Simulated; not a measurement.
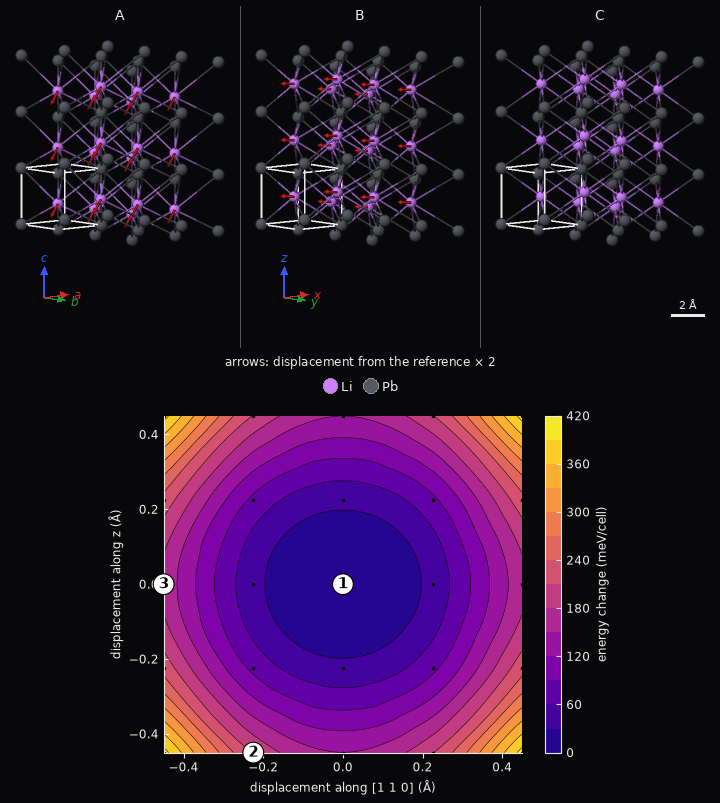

A scan of a crystal of LiPb (Pm-3m): the Li atom (one in each cell of 2 atoms) is moved over the plane of the Cartesian directions [1 1 0] and z, all else fixed. The map is interpolated between the computed points (dots). The frames are shuffled; each belongs to one numbered point. A ball-and-stick model of the cell of the calculation, repeated 2 × 3 × 3 with one cell outlined, seen nearly along the normal of the scanned plane. Red arrows: displacements from the reference.

Theory: DFT r2SCAN, scalar-relativistic, plane waves, PAW. Set-up: plane-wave cutoff 500 eV; k-point mesh 14 × 14 × 14; occupations gaussian; smearing width 0.15 eV; no spin polarisation. Energies (free energies at the smearing named) are counted from the cell as listed in its source, which wasn't relaxed.

Which frame belongs to which numbered point?

Point 1 is frame C, at (0.000, 0.000) and 0 meV/cell; 2 is frame A, at (−0.225, −0.450) and 208 meV/cell; 3 is frame B, at (−0.450, 0.000) and 171 meV/cell. In pairs of (displacement along [1 1 0] (Å); displacement along z (Å)): the lowest computed point lies at (0.000, 0.000) (0 meV/cell), the highest at (−0.450, −0.450), (0.450, 0.450), (0.450, −0.450), (−0.450, 0.450) (401 meV/cell).  Over the ranges scanned the energy rises by about as much along both axes.

Timing: 9 of the runs behind this (r2SCAN single point; inputs of 2 atoms) needed 14 to 99 s of wall time each (median 60 s), on one thread of Arm Neoverse V1. Launch command: `dft run input.yaml --threads 1 --pin off --max-ram 2560MiB --backend cpu --events-out ev --progress --plain --runs-dir out`. The hosts were shared, and the program was a development build.
